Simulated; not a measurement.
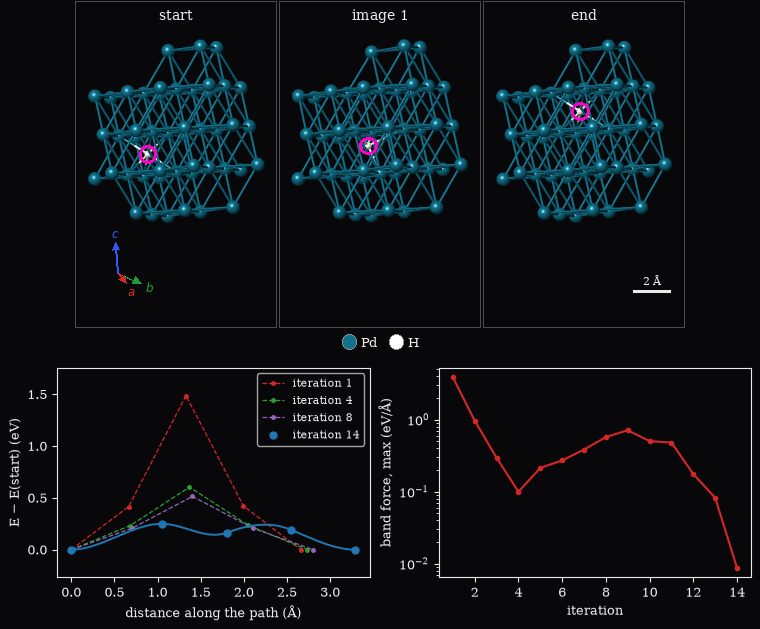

A nudged-elastic-band calculation for a defect cell of composition HPd16 (17 atoms in the cell). Images are numbered from 0 (start) to 4 (end). The plot follows the band through its iterations. Style: ball-and-stick. Shown: the atoms within 5.6 Å of the middle of the path, slightly off an axis. The moving atom is ringed, with any periodic copies. Bonds to atoms that aren't drawn are left out.

These are results of an electronic-structure code, DFT PBEsol, scalar-relativistic, plane waves, PAW, not measurements.

The input:
```yaml
crystal:
  lattice:
    - [3.8750461852, 3.8750461852, 3.8750461852]
    - [3.8750461852, -3.8750461852, -3.8750461852]
    - [-3.8750461852, 3.8750461852, -3.8750461852]
  atoms:
    - { symbol: Pd, position: [2.13067e-05, 0.7500200356, 0.2499884655] }
    - { symbol: Pd, position: [0.2469591424, 0.746943136, 1.48621e-05] }
    - { symbol: Pd, position: [2.4752e-06, 0.4999977961, 0.5000093311] }
    - { symbol: Pd, position: [0.4999553365, 0.7467975297, 0.7468730916] }
    - { symbol: Pd, position: [0.2500221147, 0.5000241439, 0.2499939533] }
    - { symbol: Pd, position: [0.7499975248, 0.7500004884, 0.4999930185] }
    - { symbol: Pd, position: [0.4999948246, 0.5000007017, 1.9944e-06] }
    - { symbol: Pd, position: [2.13379e-05, 0.2500297629, 0.7499981574] }
    - { symbol: Pd, position: [0.2499963787, 0.2499995116, 0.4999928688] }
    - { symbol: Pd, position: [0.7500333105, 0.5000246365, 0.7500046514] }
    - { symbol: Pd, position: [2.6888e-06, -9.7124e-06, 1.8426e-06] }
    - { symbol: Pd, position: [0.4999553587, 0.2530766636, 0.253152149] }
    - { symbol: Pd, position: [0.7532081776, 0.253192637, 1.43368e-05] }
    - { symbol: Pd, position: [0.2467848175, -6.07944e-05, 0.7468444955] }
    - { symbol: Pd, position: [0.499994804, -1.00251e-05, 0.4999910987] }
    - { symbol: Pd, position: [0.7530621147, -6.02549e-05, 0.2531212] }
    - { symbol: H, position: [0.5013491213, 0.001761007, -0.0004776955] }
basis:
  ecutwfc: 420
  xc_grid: 2
kpoints:
  mp_grid: { grid: [4, 4, 4], shift: [0.5, 0.5, 0.5] }
hamiltonian:
  xc: pbesol
scf:
  occupations: { method: gaussian, width: 0.1 }
output:
  forces: true
neb:
  images: 3
  f_tol: 0.05
  max_iterations: 70
  order_check: false
  final_atoms:
    - { symbol: Pd, position: [3.33105e-05, 0.7500246365, 0.2500046514] }
    - { symbol: Pd, position: [0.2500024752, 0.7499977961, 9.3311e-06] }
    - { symbol: Pd, position: [0.0032081776, 0.503192637, 0.5000143368] }
    - { symbol: Pd, position: [0.5000221147, 0.7500241439, 0.7499939533] }
    - { symbol: Pd, position: [0.2500213379, 0.5000297629, 0.2499981574] }
    - { symbol: Pd, position: [0.7499948246, 0.7500007017, 0.5000019944] }
    - { symbol: Pd, position: [0.4999963787, 0.4999995116, -7.1312e-06] }
    - { symbol: Pd, position: [0.0030621147, 0.2499397451, 0.7531212] }
    - { symbol: Pd, position: [0.2500026888, 0.2499902876, 0.5000018426] }
    - { symbol: Pd, position: [0.7499553587, 0.5030766636, 0.753152149] }
    - { symbol: Pd, position: [-2.4752e-06, 4.884e-07, -6.9815e-06] }
    - { symbol: Pd, position: [0.4967848175, 0.2499392056, 0.2468444955] }
    - { symbol: Pd, position: [0.749994804, 0.2499899749, -8.9013e-06] }
    - { symbol: Pd, position: [0.2500213067, 2.00356e-05, 0.7499884655] }
    - { symbol: Pd, position: [0.4969591424, -0.003056864, 0.5000148621] }
    - { symbol: Pd, position: [0.7499553365, -0.0032024703, 0.2468730916] }
    - { symbol: H, position: [0.7513491213, 0.251761007, 0.4995223045] }
```

Command:
```bash
dft run input.yaml --threads 4 --pin off --max-ram 10240MiB --backend cpu --events-out ev --progress --plain --runs-dir out
```

Question: How did the profile develop, and is the result final?

Answer: The run is converged, with reservations. The band converged in 14 iterations. The largest component of the band force went from 3.9 to 0.0087 eV/Å. The climbing image converged on the top of the path. Its curvatures weren't checked. The first iteration put the highest image at 1.488 eV. The two ends have the same energy, and the highest point, image 1, lies 0.250 eV above the start. The profile has 2 maxima (images 1, 3) with a dip at image 2 (+0.164 eV), so the process runs in steps.

Limits of the set-up: the periodic images lie only 6.7 Å apart, so the values are limited by the cell's size.

Cost: the PBEsol path search behind this (17 atoms in its input) took 14 min of wall time on 4 threads of Intel Xeon 6975P-C (Granite Rapids), with a peak memory of 4 GiB. The host was shared, so the time is rough. The program was a development build.
